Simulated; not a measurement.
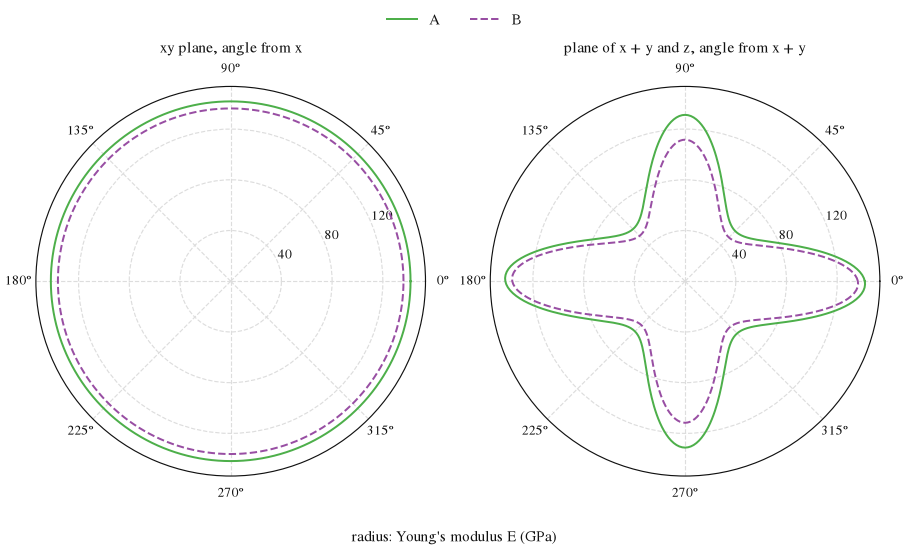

The figure compares two calculations of the directional Young's modulus. The first is for Y₂C, space group R-3m (No. 166).

Cell as given: a = 6.230 Å, b = 6.230 Å, c = 6.230 Å, α = 32.54°, β = 32.54°, γ = 32.54°; 3 atoms.

Calculation: elastic stress-strain coefficients at zero temperature from small strains of the given cell, Voigt order xx yy zz yz xz xy, Cartesian axes of the cell vectors; plane waves with PAW datasets, Γ-centred k mesh. Level: LDA, no spin polarisation.

| setting | value |
| --- | --- |
| wave cutoff | 420 eV |
| k mesh | 12×12×12 |
| occupations | Fermi–Dirac |
| smearing width | 0.15 eV |
| ions | relaxed |
| strain amplitude | 0.005 |

In the second, the cell is compressed by 7.9 % in volume, to 19.11 Å³/atom.

Question: Which of A and B is the second calculation, and what did the change do?

Answer: A. The bulk modulus rises from 75.7 to 97.3 GPa (+29 %), the shear modulus rises from 31.9 to 34.2 GPa (+7.2 %), the least Young's modulus over all directions rises from 48.5 to 55.5 GPa (+14 %) and the largest rises from 136.7 to 142.3 GPa (+4.1 %). The shift of the bulk modulus amounts to a pressure derivative K′ = −d ln K/d ln V of 3.07.

For both, limits of the calculation: metal sensitive to the k mesh.

Time and hardware: of two timed runs behind this (LDA elastic-constant; inputs of 3 atoms), the shorter needed 8.2 min of wall time and the longer 8.7 min, on one thread of Arm Neoverse V1. Launch command: `dft run input.yaml --threads 1 --pin off --max-ram 3072MiB --backend cpu --events-out ev --progress --plain --runs-dir out`. The hosts were shared with other jobs. The program was a development build.
